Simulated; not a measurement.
VPbClO3

Input file:

```
crystal:
  lattice:
    - [10.570388, 0.0, 0.0]
    - [0.0, 5.359289, 0.0]
    - [0.0, 0.0, 7.312461]
  atoms:
    - { symbol: V, position: [0.528047, 0.75, 0.933007] }
    - { symbol: V, position: [0.971953, 0.25, 0.433007] }
    - { symbol: V, position: [0.028047, 0.75, 0.566993] }
    - { symbol: V, position: [0.471953, 0.25, 0.066993] }
    - { symbol: Pb, position: [0.657645, 0.75, 0.389352] }
    - { symbol: Pb, position: [0.157645, 0.75, 0.110648] }
    - { symbol: Pb, position: [0.842355, 0.25, 0.889352] }
    - { symbol: Pb, position: [0.342355, 0.25, 0.610648] }
    - { symbol: Cl, position: [0.605218, 0.25, 0.55054] }
    - { symbol: Cl, position: [0.105218, 0.25, 0.94946] }
    - { symbol: Cl, position: [0.394782, 0.75, 0.44946] }
    - { symbol: Cl, position: [0.894782, 0.75, 0.05054] }
    - { symbol: O, position: [0.915022, 0.007983, 0.612842] }
    - { symbol: O, position: [0.365053, 0.25, 0.230323] }
    - { symbol: O, position: [0.634947, 0.75, 0.769677] }
    - { symbol: O, position: [0.584978, 0.507983, 0.112842] }
    - { symbol: O, position: [0.584978, 0.992017, 0.112842] }
    - { symbol: O, position: [0.084978, 0.992017, 0.387158] }
    - { symbol: O, position: [0.915022, 0.492017, 0.612842] }
    - { symbol: O, position: [0.415022, 0.007983, 0.887158] }
    - { symbol: O, position: [0.084978, 0.507983, 0.387158] }
    - { symbol: O, position: [0.134947, 0.75, 0.730323] }
    - { symbol: O, position: [0.415022, 0.492017, 0.887158] }
    - { symbol: O, position: [0.865053, 0.25, 0.269677] }
kpoints:
  mp_grid: { grid: [2, 4, 3] }
scf:
  occupations: { method: fermi_dirac, width: 0.02 }
hamiltonian:
  xc: pbe
  pseudopotentials: { kind: paw }
output:
  forces: true
  stress: true
  populations: true
  efg:
    quadrupole_moments_barn: { V: -0.052, Cl: -0.08112, O: -0.02558 }
    contact_densities: true
  write_density: true
  write_potential: true
  elf: true
  volumetric_format: npy
```

Launched as:

```sh
dft run input.yaml --threads 1 --pin off --max-ram 2560MiB --backend cpu --events-out ev --progress --plain --runs-dir out
```

Below, planes, directions and counts refer to the conventional cell (a = 10.57 Å, b = 5.36 Å, c = 7.31 Å, α = 90.00°, β = 90.00°, γ = 90.00°).

Space group Pnma; a cell that goes back to a database of computed crystals (as listed there, or changed since), not necessarily the ambient phase; not relaxed (largest force 1.1 eV/Å); computed pressure about −2 GPa in this cell; computed without spin polarisation.

Level of theory: DFT, PBE, plane-wave PAW, default files, scalar-relativistic.

Core electrons are frozen (PAW), and the valence fields are smoothed inside the atomic spheres.

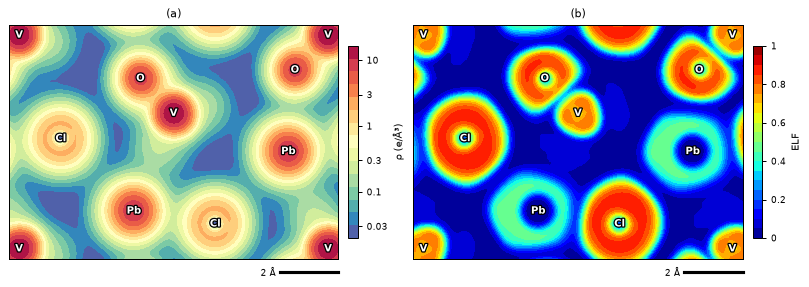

Figure 1. (a) valence electron density; (b) ELF on the (010) plane of the conventional cell.

Interpret the plot.

The section cuts through V, Pb, Cl and O sites.
V–O (1.64 Å): the density is about 1.7 e/Å³ at the midpoint; the ELF peaks at about 0.75 in the valence shell of O, 0.5 Å from its nucleus, and is about 0.35 at the midpoint.
Pb–Cl (2.81 Å): the density is about 0.26 e/Å³ at the midpoint; the ELF peaks at about 0.85 in the valence shell of Cl, 0.8 Å from its nucleus, and drops to about 0.20 between the two atoms.
Between the atoms the lowest density in this plane is 0.01 e/Å³.
The ELF also peaks beside Cl, away from the bonds: lone-pair regions.
The features right at V lie inside the PAW spheres, where the map follows smoothed inner orbitals and isn't to be read closely.

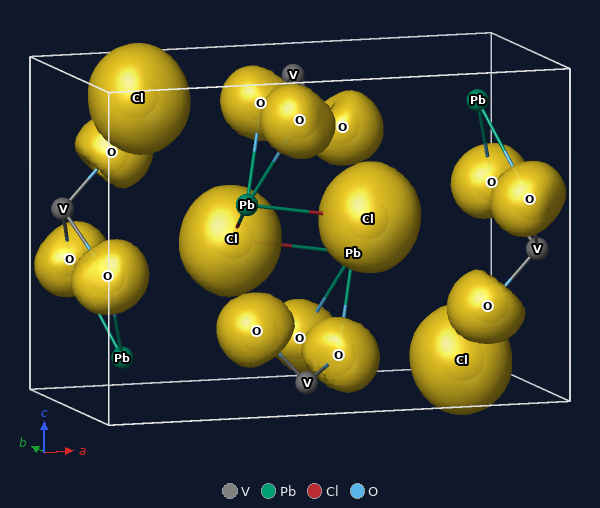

Figure 2. Isosurface of the ELF at 0.75 (yellow), seen slightly off an axis. Core shells and regions of very low density are left out. Sticks mark near contacts.

Where are the electrons localised?

The ELF exceeds this value in four regions wrapped around Cl (the valence shell of each) and twelve regions wrapped around O (the valence shell of each), counted in one cell of 24 atoms. Regions shared between cells count once.


 Pb–O (2.52 Å): the ELF is about 0.15 at the midpoint (no localised pair shows between them).

Does the calculation give a band gap?

It is gapped, with a Kohn–Sham gap of 2.1 eV at the computed k-points, an upper bound to the gap of this method.

The run behind this (24 atoms in its input) took 45 s on one thread of Intel Xeon Platinum 8488C (Sapphire Rapids), with a peak memory of 1.1 GiB. The host was shared with other jobs. The program was a development build.
